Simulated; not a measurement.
## TiSi: a changed input and its effect

System: TiSi (P-1, 4 atoms in the cell).
Method of run A: DFT LDA, scalar-relativistic, plane waves, PAW, no spin polarisation.

The structure derives from a Materials Project entry. Text and figures count atoms from 1; the logs count them from 0 in places.

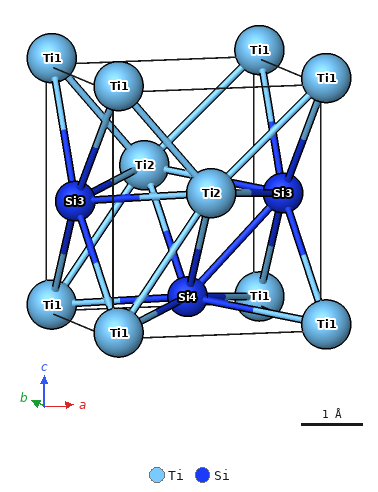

Figure 1. The input geometry (ball-and-stick view of the cell of the calculation, seen slightly off an axis; atoms are numbered from 1 in the order of the input).

Input, run A:
```yaml
crystal:
  lattice:
    - [0.0, 3.5724520426, 0.0]
    - [-3.7695186786, 0.0, 0.0]
    - [0.0, 0.0, 4.0875910432]
  atoms:
    - { symbol: Ti, position: [0.0229416321, -0.0129214415, 0.0269404578] }
    - { symbol: Ti, position: [0.4770583679, 0.0129214415, 0.5745595422] }
    - { symbol: Si, position: [-0.026195152, 0.4814983847, 0.5058187406] }
    - { symbol: Si, position: [0.526195152, 0.5185016153, 0.0956812594] }
basis:
  ecutwfc: 420
kpoints:
  mp_grid: { grid: [10, 10, 8] }
hamiltonian:
  xc: lda
scf:
  occupations: { method: gaussian, width: 0.15 }
output:
  forces: true
  stress: true
  eigenvalues: true
```

Launched with:
```bash
dft run input.yaml --threads 1 --pin off --max-ram 2560MiB --backend cpu --events-out ev --progress --plain --runs-dir out
```

Hardware: 1 thread of AMD EPYC (Zen 5), 32 GiB of memory available, shared host.

Output, shortened to warnings, some set-up lines, iterations and results (run A):
```
Basis set: ecut = 420 eV, 1063 PW (Γ)
Symmetry: 2 space group operations
k-points: 404 of 800
Initial density: superposition of atomic densities (neutral atoms: chi_scale 0, normalization atom), corrected by the library's trained network
[...]
SCF iter   1: F=—  HF=-6119.927987 eV  |F-HF|=—  |Δ(HF+E_count)|=         —  Δρ=7.15e-3  dr2=2.98e-2  ethr=1.77e-3  ⟨swp⟩=5.1  Hψ=37919  notcnv=0
SCF iter   2: F=—  HF=-6119.922313 eV  |F-HF|=—  |Δ(HF+E_count)|=   5.67e-3  Δρ=4.07e-3  dr2=9.37e-3  ethr=9.31e-5  ⟨swp⟩=1.0  Hψ=11312  notcnv=0
SCF iter   3: F=—  HF=-6119.919949 eV  |F-HF|=—  |Δ(HF+E_count)|=   2.36e-3  Δρ=5.24e-4  dr2=1.68e-4  ethr=2.93e-5  ⟨swp⟩=2.6  Hψ=11044  notcnv=0
SCF iter   4: F=—  HF=-6119.919909 eV  |F-HF|=—  |Δ(HF+E_count)|=   4.05e-5  Δρ=1.25e-4  dr2=8.07e-6  ethr=5.25e-7  ⟨swp⟩=2.0  Hψ=10666  notcnv=0
SCF iter   5: F=—  HF=-6119.919908 eV  |F-HF|=—  |Δ(HF+E_count)|=   7.18e-7  Δρ=4.21e-5  dr2=8.78e-7  ethr=2.52e-8  ⟨swp⟩=2.9  Hψ=15545  notcnv=0
SCF iter   6: F=-6119.919908 eV  HF=-6119.919908 eV  |F-HF|=2.39e-8  |Δ(HF+E_count)|=   1.83e-7  Δρ=8.17e-6  dr2=4.44e-8  ethr=3.13e-10  ⟨swp⟩=5.6  Hψ=33829  notcnv=0
SCF 1 converged in 6 iterations: F = -6119.919908 eV  dr2 = 4.44e-8
SCF converged after 6 iterations
Free energy (F): -6119.919908 eV
Harris-Foulkes:  -6119.919908 eV  (|F-HF|=2.39e-8)
Internal energy: -6119.892007 eV  (E = F + TS)
E sigma→0 (E₀):  -6119.905957 eV
Entropy (-TS):   -0.027901 eV (-6.975 meV/atom)
Fermi energy:    14.094827 eV
--- Per-component energies (eV) ---
  E_band       = -229.140039
  E_kinetic    = 641.497279
  E_local      = -1889.125706  (includes V_loc(G=0)·N_el)
  E_nonlocal   = 79.543401
  E_hartree    = 818.921646
  E_xc         = -309.615302
  E_vxc        = -346.290661  (∫ρ·V_xc dr)
  E_paw        = -2972.537092  (= ΣΔE_a)
  E_vpaw       = -352.605631  (= ΣTr[D̂ρ^β])
  E_aug_tail   = 0.000208  (compensation charges beyond the density's cutoff)
  E_ewald      = -2489.397001
  E_core_change = 0.820562  (= ΣΔE_core)
  E_smearing   = -0.027901  (= −TS)
  E_closure    = -0.000000  (closes the sum)
  Σ components = -6119.919908   (vs F -6119.919908, Δ=0.00e0)
--- Forces (eV/Å), atoms counted from 1 ---
  atom   1  Ti    -1.07764555    -0.92443220     1.18153391
  atom   2  Ti     1.07764555     0.92443220    -1.18153391
  atom   3  Si    -0.94812713     0.87359457     0.96829352
  atom   4  Si     0.94812713    -0.87359457    -0.96829352
  max |Σ_I F_I| component: 0.00e0 eV/Å
--- Stress (GPa, compression-positive) ---
       -1.807090      -0.141881       1.992144
       -0.141881       6.046968       1.446516
        1.992144       1.446513       6.032858
  P = ⅓ Tr σ = 3.4242 GPa (34.242 kbar)
```

For run B the input was changed thus:
```diff
-  mp_grid: { grid: [10, 10, 8] }
+  mp_grid: { grid: [10, 10, 8], shift: [0.5, 0.5, 0.5] }
+  convergence: { dr2_threshold: 1.0e-05 }
```

How does run B compare with run A?

The free energy of run B is 0.24 meV per atom lower, which comes mainly from the change of mesh; a solver setting shouldn't move a converged energy. The number of SCF iterations is the same. The irreducible k-points go from 404 to 400.

Output, shortened to warnings, some set-up lines, iterations and results (run B):
```
Warning: scf.convergence.dr2_threshold = 1e-5 eV is looser than this run's default, which is 1e-7 eV or tighter. The error in the forces grows as the threshold's square root, so leave the key out unless less accurate forces are enough
Warning: output.stress: scf.convergence.dr2_threshold = 1e-5 eV is looser than the 4e-10 eV advised for a printed stress (1e-10 eV for each atom of the cell: 4). What an SCF threshold leaves in a stress goes as its square root, and in the free energy as the threshold itself, and one threshold admits the most on a small cell: of the crystals measured, under no hybrid functional and no lock of the …
Basis set: ecut = 420 eV, 1063 PW (Γ)
Symmetry: 2 space group operations
k-points: 400 of 800
Initial density: superposition of atomic densities (neutral atoms: chi_scale 0, normalization atom), corrected by the library's trained network
[...]
SCF iter   1: F=—  HF=-6119.928185 eV  |F-HF|=—  |Δ(HF+E_count)|=         —  Δρ=7.02e-3  dr2=2.74e-2  ethr=1.77e-3  ⟨swp⟩=5.1  Hψ=37626  notcnv=0
SCF iter   2: F=—  HF=-6119.923027 eV  |F-HF|=—  |Δ(HF+E_count)|=   5.16e-3  Δρ=4.01e-3  dr2=8.65e-3  ethr=8.57e-5  ⟨swp⟩=1.0  Hψ=11200  notcnv=0
SCF iter   3: F=—  HF=-6119.920892 eV  |F-HF|=—  |Δ(HF+E_count)|=   2.13e-3  Δρ=5.07e-4  dr2=1.54e-4  ethr=2.70e-5  ⟨swp⟩=2.6  Hψ=10818  notcnv=0
SCF iter   4: F=-6119.920850 eV  HF=-6119.920856 eV  |F-HF|=5.67e-6  |Δ(HF+E_count)|=   3.61e-5  Δρ=1.23e-4  dr2=7.55e-6  ethr=4.83e-7  ⟨swp⟩=2.0  Hψ=10510  notcnv=0
SCF iter   5: F=-6119.920854 eV  HF=-6119.920855 eV  |F-HF|=3.89e-7  |Δ(HF+E_count)|=   1.51e-6  Δρ=4.07e-5  dr2=7.66e-7  ethr=2.36e-8  ⟨swp⟩=2.9  Hψ=15184  notcnv=0
SCF iter   6: F=-6119.920854 eV  HF=-6119.920854 eV  |F-HF|=2.10e-8  |Δ(HF+E_count)|=   1.44e-7  Δρ=8.04e-6  dr2=4.09e-8  ethr=2.39e-9  ⟨swp⟩=2.3  Hψ=25242  notcnv=0
SCF 1 converged in 6 iterations: F = -6119.920854 eV  dr2 = 4.09e-8
SCF converged after 6 iterations
Free energy (F): -6119.920854 eV
Harris-Foulkes:  -6119.920854 eV  (|F-HF|=2.10e-8)
Internal energy: -6119.892897 eV  (E = F + TS)
E sigma→0 (E₀):  -6119.906876 eV
Entropy (-TS):   -0.027957 eV (-6.989 meV/atom)
Fermi energy:    14.083315 eV
--- Per-component energies (eV) ---
  E_band       = -229.160786
  E_kinetic    = 641.502315
  E_local      = -1889.107304  (includes V_loc(G=0)·N_el)
  E_nonlocal   = 79.536022
  E_hartree    = 818.902726
  E_xc         = -309.609154
  E_vxc        = -346.283652  (∫ρ·V_xc dr)
  E_paw        = -2972.541272  (= ΣΔE_a)
  E_vpaw       = -352.611975  (= ΣTr[D̂ρ^β])
  E_aug_tail   = 0.000208  (compensation charges beyond the density's cutoff)
  E_ewald      = -2489.397001
  E_core_change = 0.820562  (= ΣΔE_core)
  E_smearing   = -0.027957  (= −TS)
  E_closure    = -0.000000  (closes the sum)
  Σ components = -6119.920854   (vs F -6119.920854, Δ=0.00e0)
--- Forces (eV/Å), atoms counted from 1 ---
  atom   1  Ti    -1.08244853    -0.92468330     1.16524259
  atom   2  Ti     1.08244853     0.92468330    -1.16524259
  atom   3  Si    -0.94758405     0.87441631     0.97606033
  atom   4  Si     0.94758405    -0.87441631    -0.97606033
  max |Σ_I F_I| component: 0.00e0 eV/Å
--- Stress (GPa, compression-positive) ---
       -1.794224      -0.107011       1.942855
       -0.107011       5.878915       1.486935
        1.942855       1.486932       5.988476
  P = ⅓ Tr σ = 3.3577 GPa (33.577 kbar)
```

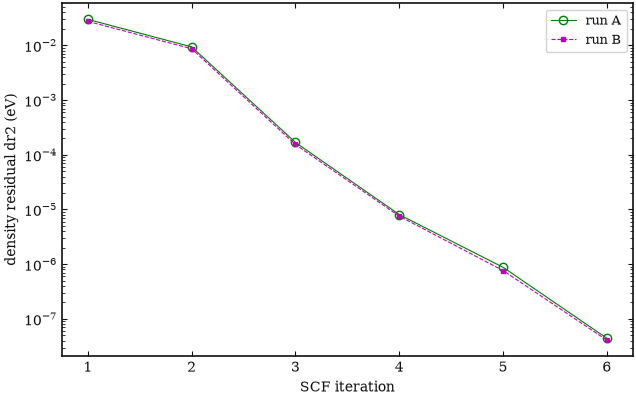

Figure 2. Convergence of the two runs: density residual dr2 against the SCF iteration. Run A takes 6 iterations in all, and run B takes 6.

The two runs side by side:

| quantity | run A | run B |
| --- | --- | --- |
| outcome | converged | converged |
| free energy per atom (eV) | −1529.9800 | −1529.9802 |
| energy per atom, smearing taken to zero (eV) | −1529.9765 | −1529.9767 |
| gap on the mesh (eV) | 0.00 | 0.00 |
| pressure (GPa) | 3.42 | 3.36 |
| largest force (eV/Å) | 1.847 | 1.840 |
| SCF iterations | 6 | 6 |
| irreducible k-points | 404 | 400 |
| plane waves at Γ | 1063 | 1063 |
| wall time (shared host) | 7.7 s | 8 s |

For run B: These settings are looser than, or depart from, a standard set-up, so the numbers are not reference values for this system. Warnings: the SCF threshold is loose for the printed forces; the SCF threshold is looser than advised for the printed stress.
